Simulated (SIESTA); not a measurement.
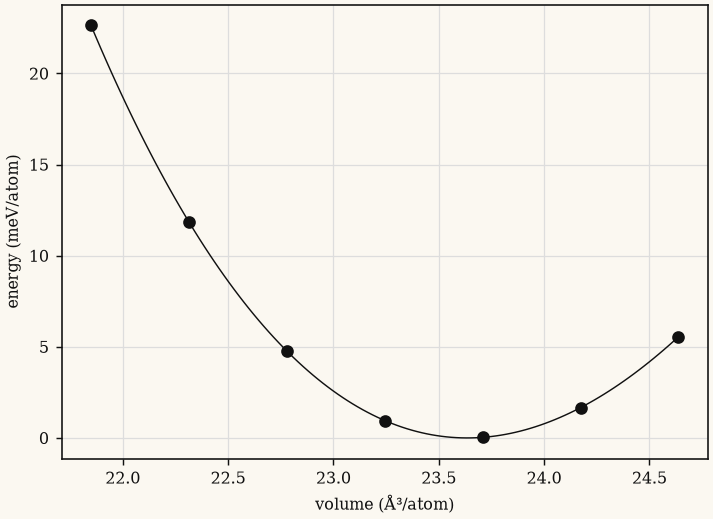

Plotted: energy against volume for TlS, space group Pm-3m (No. 221).

Structure:
```
Tl S
1.0
     3.59564    0.00000    0.00000
     0.00000    3.59564    0.00000
     0.00000    0.00000    3.59564
Tl S
1 1
Direct
  0.50000 0.50000 0.50000
  0.00000 0.00000 0.00000
```

Calculation (SIESTA 5.4.2): DFT in numerical atomic orbitals with pseudopotentials, no spin polarisation; energies at scaled volumes of the given cell, shape and fractions fixed, counted from the fit's minimum, third-order Birch-Murnaghan fit. Level: PBE.

k mesh 7×7×7; occupations Fermi–Dirac; smearing width 0.05 eV; potentials PseudoDojo 0.4 standard, converted to PSML; program settings basis DZP, mesh cutoff 500 Ry.

From this curve and the settings, what does the calculation give for the pressure at the same points?

The pressure falls from 4.41 GPa at volume 21.85 Å³/atom to −1.70 GPa at 24.64 Å³/atom, and changes sign near 23.64 Å³/atom.

```json
{"volume (Å³/atom)": "21.85", "pressure (GPa)": "4.41"}
{"volume (Å³/atom)": "22.31", "pressure (GPa)": "3.07"}
{"volume (Å³/atom)": "22.78", "pressure (GPa)": "1.87"}
{"volume (Å³/atom)": "23.24", "pressure (GPa)": "0.80"}
{"volume (Å³/atom)": "23.71", "pressure (GPa)": "-0.14"}
{"volume (Å³/atom)": "24.17", "pressure (GPa)": "-0.96"}
{"volume (Å³/atom)": "24.64", "pressure (GPa)": "-1.70"}
```

Limits of the calculation: mulliken charges of long orbitals; spin-orbit coupling left out, heavy elements.

Cost: the PBE equation of state behind this (2 atoms in its input) took 4.6 min (wall time) on one thread of Arm Neoverse V1. The host was shared, so the time is rough.
